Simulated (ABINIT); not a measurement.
## Dielectric calculation of SiC (part 3 of 3)

Continued. System: SiC (P6₃mc, 4 atoms in the cell). Method: Kohn-Sham DFT of a periodic cell, PBE, PseudoDojo NC SR PBE v0.4.1 standard, no spin polarisation (ABINIT 10.8.3); cutoff 843.55 eV, 8×8×4 k-mesh, fixed occupations. The structure derives from an entry of the Crystallography Open Database.

Geometry of the input (Å; fractional positions):
```
3.0760  0.0000  0.0000
-1.5380  2.6639  0.0000
0.0000  0.0000  5.0480
Si 0.6667  0.3333  0.5000
Si 0.3333  0.6667  0.0000
C  0.6667  0.3333  0.8850
C  0.3333  0.6667  0.3850
```

### File anaddb.abo, continued
```
 The violation of the charge neutrality conditions
 by the effective charges is as follows :
    atom        electric field
 displacement     direction
       1               1       -0.048917        0.000000
       1               2        0.000000        0.000000
       1               3        0.000000        0.000000
       2               1       -0.000000        0.000000
       2               2       -0.048917        0.000000
       2               3        0.000000        0.000000
       3               1        0.000000        0.000000
       3               2        0.000000        0.000000
       3               3       -0.038548        0.000000

 Effective charge tensors after
 imposition of the charge neutrality (if requested by user),
 and eventual restriction to some part :
   atom    displacement
         1         1    2.673579E+00    0.000000E+00    0.000000E+00
         1         2    4.864300E-17    2.673579E+00    0.000000E+00
         1         3    0.000000E+00    0.000000E+00    2.917877E+00
         2         1    2.673579E+00    0.000000E+00    0.000000E+00
         2         2    4.864300E-17    2.673579E+00    0.000000E+00
         2         3    0.000000E+00    0.000000E+00    2.917877E+00
         3         1   -2.673579E+00    0.000000E+00    0.000000E+00
         3         2   -4.864300E-17   -2.673579E+00    0.000000E+00
         3         3    0.000000E+00    0.000000E+00   -2.917877E+00
         4         1   -2.673579E+00    0.000000E+00    0.000000E+00
         4         2   -4.864300E-17   -2.673579E+00    0.000000E+00
         4         3    0.000000E+00    0.000000E+00   -2.917877E+00
 Now, the imaginary part of the dynamical matrix is zeroed

================================================================================

 anaddb : the run completed successfully.
```

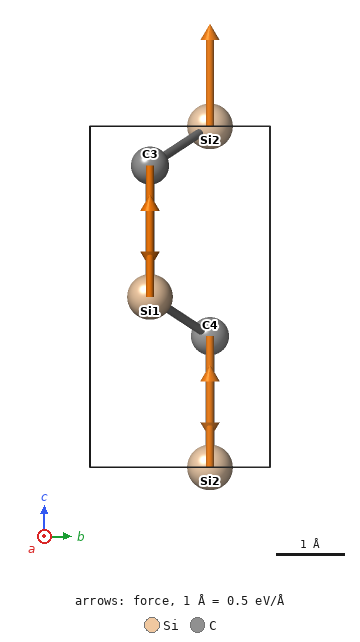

Fig. 1: Forces on the atoms as orange arrows (ball-and-stick view of the cell of the calculation, along the a axis; atoms are numbered from 1 in the order of the input). The largest act on Si1, Si2 (0.76 eV/Å); C3, C4 (0.76 eV/Å). The geometry is not a stationary point of this energy.

### Summary

- outcome: converged
- space group (tolerance 0.01 Å): P6₃mc (186)
- electrons treated: 16
- free energy: −558.8023 eV
- Fermi energy of the self-consistent step: 6.806 eV
- pressure: 2.14 GPa
- largest force (length of the vector): 0.760 eV/Å
- ε∞ (xx, yy, zz): 6.91, 6.91, 7.49
- Born charges (mean of the diagonal): Si1, Si2 (2.76 e); C3, C4 (−2.76 e)
- hardware: 4 threads of Arm Neoverse V1, 24 GiB of memory available, shared host
- wall time: 86 s (CPU time 5.7 min)
- peak memory: 0.4 GiB

### Remarks

Points of doubt noted for this run: cutoff too low for stress.
